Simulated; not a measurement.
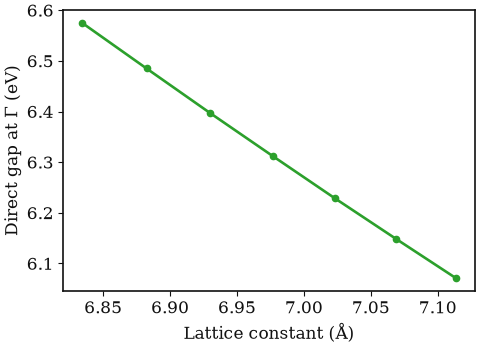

Direct gap at Γ.

System: fluorite-type SrCl2, space group Fm-3m (No. 225), 3 atoms in the primitive cell. The cell is scaled uniformly. Method: r2SCAN, all-electron LAPW, no spin polarisation, no spin-orbit coupling, 7×7×7 k mesh.

**How does this gap move from a = 6.834 Å to a = 7.114 Å?**

Γ falls by 0.50 eV.

**What is the deformation potential dE/d ln V?**

A straight line against ln V has a slope of −4.2 eV at Γ.

The values:
```
       cell  Γ (eV)  pressure (GPa)
a = 6.834 Å    6.57             3.0
a = 6.882 Å    6.48             2.0
a = 6.930 Å    6.40             1.1
a = 6.977 Å    6.31             0.3
a = 7.023 Å    6.23            −0.5
a = 7.069 Å    6.15            −1.1
a = 7.114 Å    6.07            −1.7
```

The smallest gap on the k mesh is 6.06, 6.07, 6.08, 6.00, 5.93, 5.85 and 5.78 eV in turn; it lies up to 0.51 eV under the lowest value plotted. LDA, GGA and most meta-GGA functionals understate gaps.

Wall times with 3 atoms in the input: r2SCAN single point (6 runs), 3.5 to 4.2 s each; r2SCAN band structure, 5.9 s. They ran on 2 threads of Arm Neoverse V2. The times give a sense of scale, and aren't a controlled comparison. The hosts were shared, and the program was a development build.
